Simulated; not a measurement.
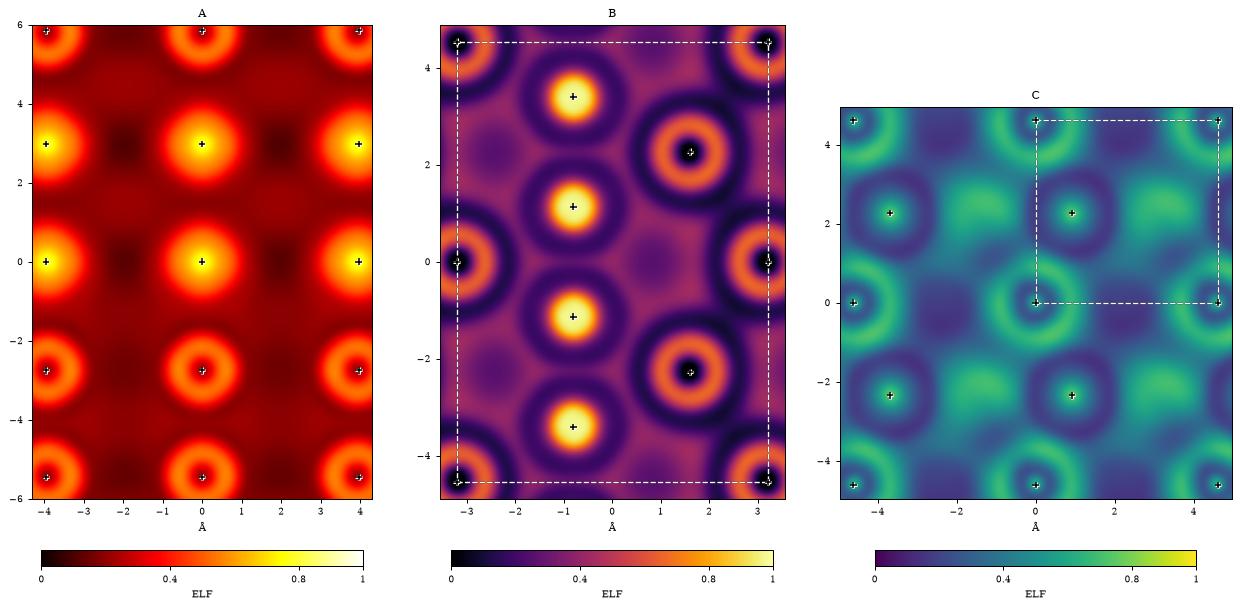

The ELF of 3 systems, each on a plane through atoms (crosses mark nuclei in the plane).

The calculation used an electronic-structure code, DFT PBEsol, scalar-relativistic, plane waves, PAW.

System 1: PdAu, the (100) plane of the conventional cell. Space group Pmmn.

System 2: TiCo₂, the (110) plane of the conventional cell. Space group Fd-3m; changed on purpose from its base cell (equal strain along all axes, cell held, atoms relaxed: -2.0 %); computed pressure about 16 GPa in this cell; computed without spin polarisation.

```
Ti Co
1.0
     6.42158    0.00000    0.00000
     0.00000    6.42158    0.00000
     0.00000    0.00000    6.42158
Ti Co
8 16
Direct
  0.00000 0.00000 0.00000
  0.50000 0.50000 0.00000
  0.50000 0.00000 0.50000
  0.00000 0.50000 0.50000
  0.25000 0.25000 0.25000
  0.75000 0.75000 0.25000
  0.75000 0.25000 0.75000
  0.25000 0.75000 0.75000
  0.62500 0.12500 0.12500
  0.12500 0.62500 0.12500
  0.12500 0.12500 0.62500
  0.62500 0.62500 0.62500
  0.62500 0.37500 0.37500
  0.12500 0.87500 0.37500
  0.12500 0.37500 0.87500
  0.62500 0.87500 0.87500
  0.87500 0.37500 0.12500
  0.37500 0.87500 0.12500
  0.37500 0.37500 0.62500
  0.87500 0.87500 0.62500
  0.87500 0.12500 0.37500
  0.37500 0.62500 0.37500
  0.37500 0.12500 0.87500
  0.87500 0.62500 0.87500
```

System 3: SiNi, the (100) plane of the conventional cell. Space group P2₁3; changed on purpose from its base cell (volume × 1.10, shape and atoms relaxed); computed pressure about −15 GPa in this cell; computed without spin polarisation.

Match each panel to its system.

Answer. Panel A is system 1, PdAu: the plane holds Au and Pd. Pd–Pd (2.70 Å): the ELF is about 0.20 at the midpoint: no localised pair shows between them. Panel B is system 2, TiCo₂: the plane holds Ti and Co. Co–Co (2.27 Å): the ELF is about 0.25 at the midpoint; no shared electron pair shows on this line. Panel C is system 3, SiNi: the plane holds Si and Ni. Si–Ni (2.44 Å): the ELF peaks at about 0.70 in the valence shell of Si, 0.9 Å from its nucleus, and is about 0.45 at the midpoint.

Wall time of the runs: PBEsol single point (6 atoms), 22 s on one thread; PBEsol relaxation (8 atoms), 65 s on 2 threads; PBEsol cell relaxation (8 atoms), 8.2 min on 2 threads. They ran on AMD EPYC 7R43 (Zen 3). Launch command of the longest: `dft run input.yaml --threads 2 --pin off --max-ram 5120MiB --backend cpu --events-out ev --progress --plain --runs-dir out`. This isn't a like-for-like benchmark. The hosts were shared, so the times are rough. The program was a development build.
